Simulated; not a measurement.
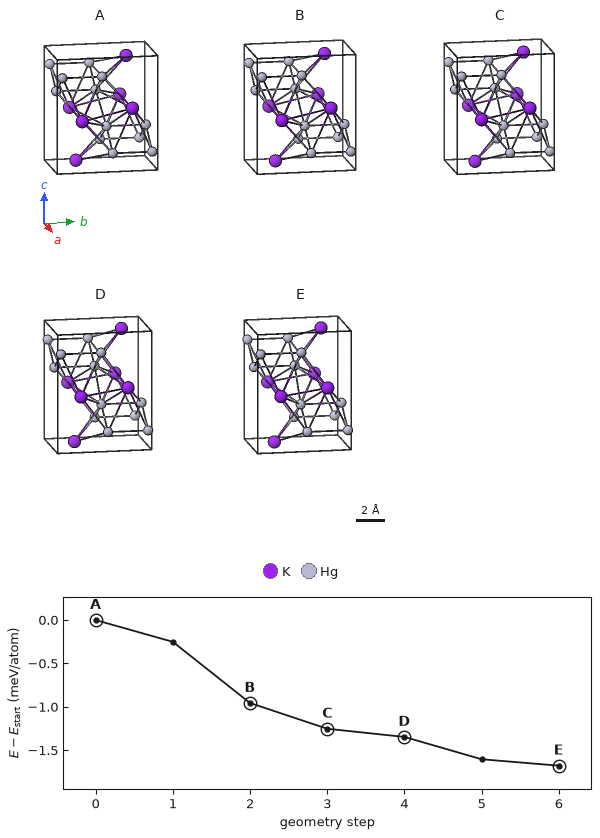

Frames of a relaxation of a crystal of KHg2 (set up in Imma), marked on the history of the run. A ball-and-stick model of the conventional cell (2 times the calculation's cell), seen slightly off an axis. Lengths and directions refer to the drawn axes.

Case: volume × 0.88, shape and atoms relaxed.

These are results of DFT PBEsol, scalar-relativistic, plane waves, PAW, not measurements.

The input:
```yaml
crystal:
  lattice:
    - [-2.4675581899, 3.7518075424, 4.2834563571]
    - [2.4675581899, -3.7518075424, 4.2834563571]
    - [2.4675581899, 3.7518075424, -4.2834563571]
  atoms:
    - { symbol: K, position: [0.3000152334, 0.5500152334, 0.75] }
    - { symbol: K, position: [0.6999847666, 0.4499847666, 0.25] }
    - { symbol: Hg, position: [0.1084718614, 0.1621039676, 0.9463678938] }
    - { symbol: Hg, position: [0.7157360738, 0.1621039676, 0.5536321062] }
    - { symbol: Hg, position: [0.2842639262, 0.8378960324, 0.4463678938] }
    - { symbol: Hg, position: [0.8915281386, 0.8378960324, 0.0536321062] }
basis:
  ecutwfc: 420
kpoints:
  mp_grid: { grid: [8, 8, 8] }
hamiltonian:
  xc: pbesol
scf:
  occupations: { method: gaussian, width: 0.1 }
output:
  forces: true
  stress: true
  eigenvalues: true
relax:
  adjacent_minimum: "off"
  f_tol: 0.01
  max_steps: 30
  cell: { stress_tol: 0.1, fix: [volume] }
```

Run as
```bash
dft run input.yaml --threads 1 --pin off --max-ram 2560MiB --backend cpu --events-out ev --progress --plain --runs-dir out
```

Question: Describe the path.

Answer: The run was cut off at its time limit before it had confirmed the relaxation, so the last structure need not be the relaxed one. The largest moves relative to the cell, 0.19 Å, are those of K1 and K2. K2 goes along +c. Largest moves by element: K 0.19 Å, Hg 0.15 Å. The drawn cell changes at constant volume: a 4.935 → 5.101 Å (+3.4 %), b 7.504 → 6.975 Å (−7.0 %), c 8.567 → 8.916 Å (+4.1 %). Among the contacts that change: K1–K2 3.848 → 3.524 Å, Hg3–Hg4 2.947 → 3.037 Å, Hg3–Hg6 2.892 → 2.977 Å, Hg3–Hg5 2.891 → 2.967 Å. The space group stays Imma (No. 74). Over 6 geometry steps the energy falls by 1.7 meV per atom. Largest force component: 0.026 eV/Å at the start, 0.012 eV/Å at the end. The pressure goes from 3.80 to 2.70 GPa. From step 0 to 2: K and Hg atoms move most (0.04 Å), energy −1.0 meV per atom. From step 2 to 3: K atoms move most (0.04 Å), energy −0.3 meV per atom. From step 3 to 4: K atoms move most (0.09 Å), energy −0.1 meV per atom. From step 4 to 6: Hg atoms move most (0.03 Å), energy −0.3 meV per atom.

```
step  E − E(0), meV/atom  largest force component, eV/Å  pressure, GPa
   0                0.00                         0.0262           3.80
   1               -0.25                         0.0068           3.74
   2               -0.95                         0.0120           3.49
   3               -1.25                         0.0090           3.26
   4               -1.35                         0.0499           2.83
   5               -1.60                         0.0246           2.73
   6               -1.68                         0.0123           2.70
```

Time and hardware: the PBEsol fixed-volume relaxation behind this (6 atoms in its input) was stopped at its time limit after 4.9 min of wall time on one thread of Intel Xeon Platinum 8488C (Sapphire Rapids), with a peak memory of 0.89 GiB. The host was shared with other jobs. The program was a development build.
